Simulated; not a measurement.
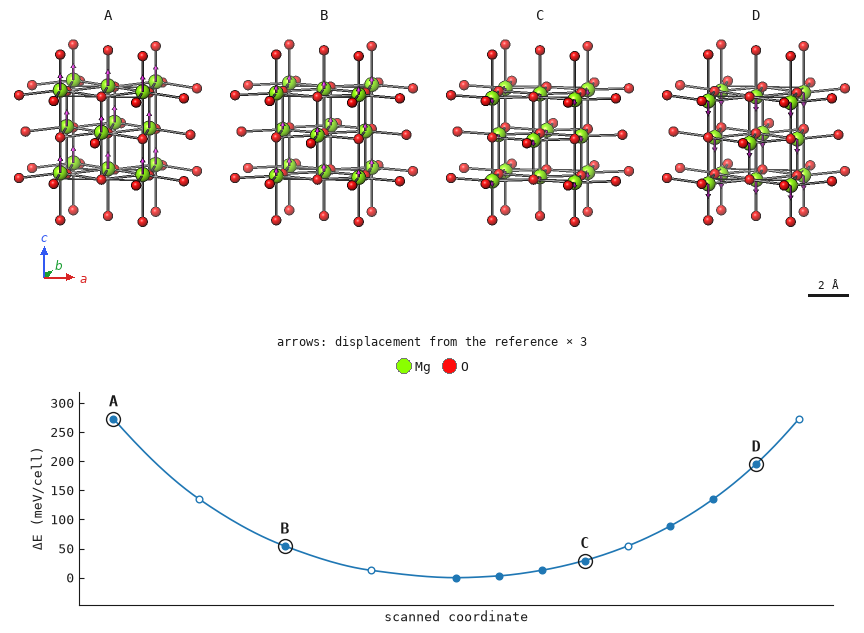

Frames of a one-coordinate scan of a crystal of MgO (Fm-3m). Hollow markers are points alike by symmetry, not computed again. Style: ball-and-stick. Shown: the conventional cell (4 times the calculation's cell), along the b axis, with a slight tilt. Purple arrows: displacements from the reference. Lengths and directions refer to the drawn axes.

Theory: DFT PBE, scalar-relativistic, plane waves, PAW. Set-up: plane-wave cutoff 420 eV; k-point mesh 10 × 10 × 10; occupations gaussian; smearing width 0.05 eV; no spin polarisation. Energies (free energies at the smearing named) are counted from the cell as listed in its source, which wasn't relaxed.

What is being scanned?

The whole Mg sublattice is shifted rigidly, towards the nearest copy of atom 2 (O) at 2.135 Å, all else fixed. In the frames the displacement is −0.30 Å (A), −0.15 Å (B), 0.1125 Å (C), 0.2625 Å (D). The lowest computed point lies at the displacement 0.00 Å (0.0 meV/cell). At the ends of the scan the energy is 273.0 meV/cell (−0.30 Å) and 273.0 meV/cell (0.30 Å). A fit over the points gives a curvature at zero of about 4.5 eV/Å² per cell. The well is symmetric. At the highest point the shortest interatomic distance is 1.83 Å, against 2.13 Å in the reference. The distortion takes the space group from Fm-3m to I4mm.

Timing: 9 of the runs behind this (PBE single point; inputs of 2 atoms) needed 0.8 to 1.9 s of wall time each (median 1.9 s), on one thread of Arm Neoverse V2 or Intel Xeon Platinum 8488C (Sapphire Rapids). Launch command: `dft run input.yaml --threads 1 --pin off --max-ram 2560MiB --backend cpu --events-out ev --progress --plain --runs-dir out`. The hosts were shared with other jobs. The program was a development build.
